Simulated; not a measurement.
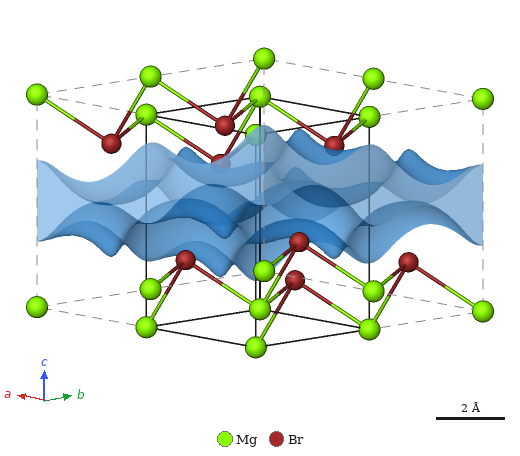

Crystal voids of MgBr$_{2}$ (P-3m1): the blue surface encloses the regions where the procrystal electron density, the sum of the densities of spherically averaged neutral Hartree-Fock atoms, is below 0.005 e/bohr³ (2×2×1 cells, view from a free direction). No self-consistent density enters. Pale faces close the region where the drawn box cuts it. The usual level for crystal voids is 0.002 e/bohr³; a higher level takes in more of the interstitial space.

Source of the atomic positions: the geometry relaxed with DFT PBEsol, scalar-relativistic, plane waves, PAW.

```xyz
3
Lattice="3.8188 0.0000 0.0000 -1.9094 3.3072 0.0000 0.0000 0.0000 6.5976" Properties=species:S:1:pos:R:3 pbc="T T T"
Mg    0.0000    0.0000    0.0000
Br    0.0000    2.2048    1.5033
Br    1.9094    1.1024    5.0943
```

**What share of the cell is void by this measure?**

The voids take about 20 % of the cell (16 Å³ of 83.3 Å³) and are bounded by about 34 Å² of surface per cell.

**Are the voids connected in the whole crystal?**

Where they connect, they form a two-dimensional network in layers parallel to (001).

**How low does the density fall, and where?**

To about 0.00094 e/bohr³ near 0.00, 0.00, 0.50 (fractional), 2.8 Å from the nearest nucleus.

**At what density do the voids first join through the crystal?**

At about 0.0021 e/bohr³, as a two-dimensional network in layers parallel to (001).

A run of the PBEsol cell relaxation behind this (3 atoms in its input) took 13 s on one thread of Intel Xeon Platinum 8375C (Ice Lake), with a peak memory of 0.4 GiB. The command was `dft run input.yaml --threads 1 --pin off --max-ram 3072MiB --backend cpu --events-out ev --progress --plain --runs-dir out`. The host was shared with other jobs. The program was a development build.
